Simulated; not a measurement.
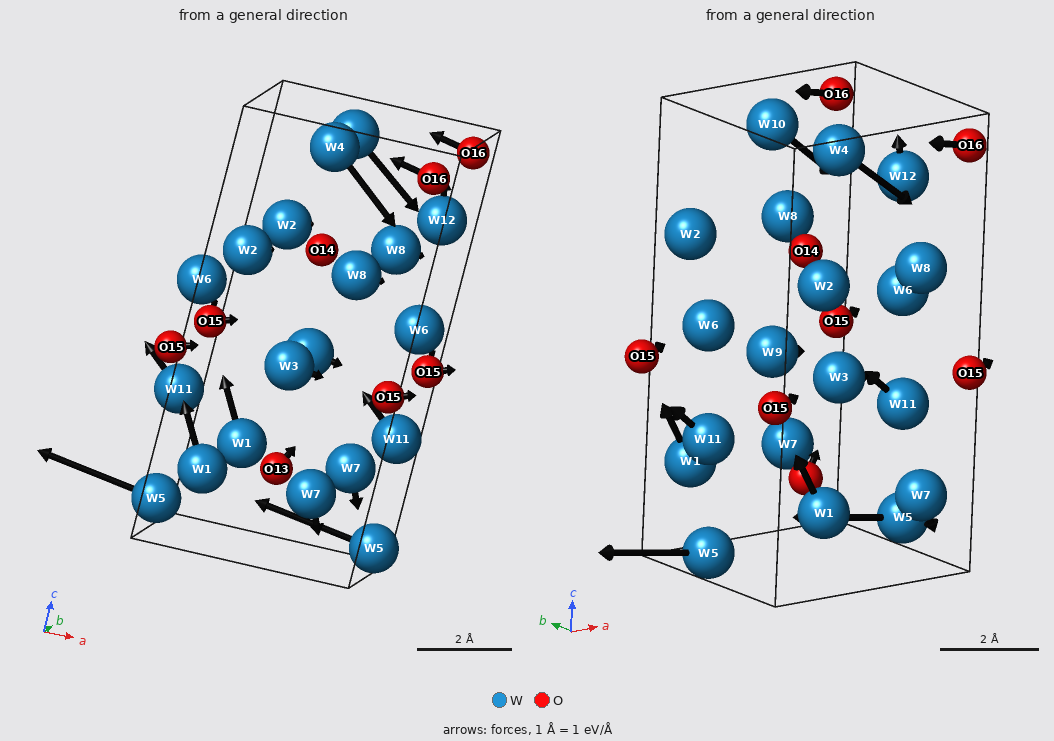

The crystal in a spheres-only representation, seen from two general directions. The parallelepiped is the simulation cell. The arrows are the computed forces on the atoms.

System: W3O. The numbers come from an electronic-structure code, DFT PBEsol, scalar-relativistic, plane waves, PAW, using a cutoff energy of 420 eV, an 8×8×4 grid in reciprocal space, Gaussian smearing of 0.15 eV, no spin polarisation.

**Is the structure at rest?**

No. The atoms still feel forces of up to about 2.3 eV/Å, far above a usual threshold of 0.01 to 0.03 eV/Å.

**On which atom is the force largest?**

W5, about 2.3 eV/Å.

The initial geometry was a structure listed in the Materials Project. The cell was then strained or its atoms displaced on purpose. It was the input of a calculation with the program.

The PBEsol single point behind this (16 atoms in its input) took 74 s (wall time) on 2 threads of AMD EPYC 7R43 (Zen 3), with a peak memory of 1.7 GiB. The host was shared with other jobs. The program was a development build.
